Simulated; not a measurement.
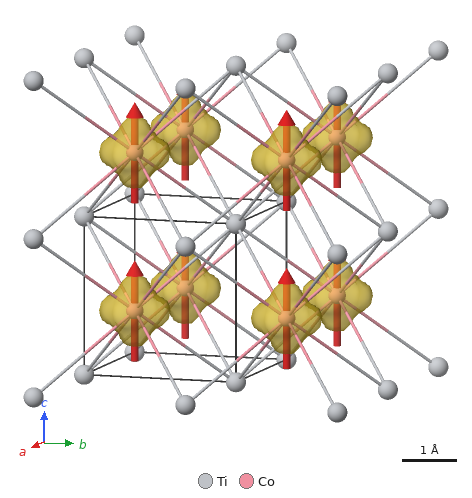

Figure. TiCo. Isosurface of the size of the magnetisation density at 0.3 e/Å³ (yellow), with the spin moments of the magnetic sites as arrows; seen slightly off an axis.

Space group Pm-3m; a cell that goes back to a database of computed crystals (as listed there, or changed since), not necessarily the ambient phase; started from the TiCo prototype, which need not be the ambient phase.

Theory: DFT PBE, spin-orbit coupling, plane waves, PAW.

The density is the valence pseudo-density of a PAW calculation; it isn't the true density close to the nuclei.

> How are the spin moments arranged, and how large are they?

Spin moments: Co 0.9 μB. There is one magnetic site in the cell, along [0 0 1] of the cell.

The PBE single point with spin-orbit coupling behind this (2 atoms in its input) took 69 s on 4 threads of Arm Neoverse V2, with a peak memory of 1.2 GiB. The host was shared, so the time is rough. The program was a development build.
